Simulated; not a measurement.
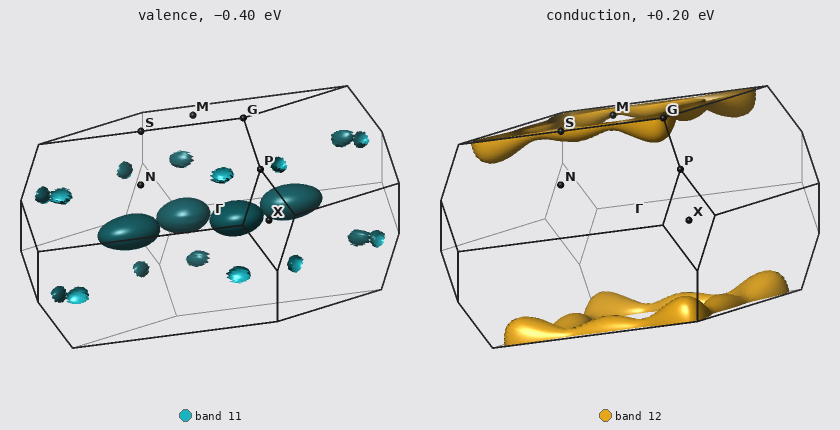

Al$_{2}$Os (I4/mmm): constant-energy surfaces at both band edges (energies from each edge).

Computed with an electronic-structure code, DFT PBE, scalar-relativistic, plane waves, PAW; levels and slopes on a dense k mesh at the converged density. No spin polarisation. k mesh for the levels: 24×24×24. Unrelaxed database geometry (residual pressure 5 GPa). The cell comes from a database of computed structures, not from a measurement.

Masses come from a second pass at points close to the extrema; at the energies drawn a band may no longer be parabolic.

Is the gap direct or indirect, and how large does the calculation make it?

The gap is indirect, 0.30 eV at this level of theory (semilocal functionals give gaps that are too small, and can reorder valleys that lie close).

Give the valleys and their effective masses.

Valence band (extrema up to 0.40 eV from the edge): four equivalent maxima on the Γ–X line, principal masses 0.13, 0.30 and 0.46 mₑ; eight equivalent maxima on the P–N line, 0.32 eV below the edge, principal masses 0.15, 0.31 and 0.53 mₑ. Band 11 forms the valence edge.
Conduction band (extrema up to 0.20 eV from the edge): four equivalent minima on the G–M line, principal masses 0.61, 0.64 and 0.77 mₑ; four equivalent minima on the M–S line, 0.10 eV above the edge, principal masses 0.44, 0.49 and 1.86 mₑ. Band 12 forms the conduction edge.

Spin-orbit coupling, left out here, can change the gap, its kind, the place of the band edges and the masses, since the compound holds Os. The mesh is coarse (steps of 0.12 Å⁻¹).

The run behind this (3 atoms in its input) needed 36 s (wall time) on one thread of Arm Neoverse V2, with a peak memory of 0.61 GiB. The command was `dft run input.yaml --threads 1 --pin off --max-ram 3072MiB --backend cpu --events-out ev --progress --plain --runs-dir out`. The host was shared, and the program was a development build.
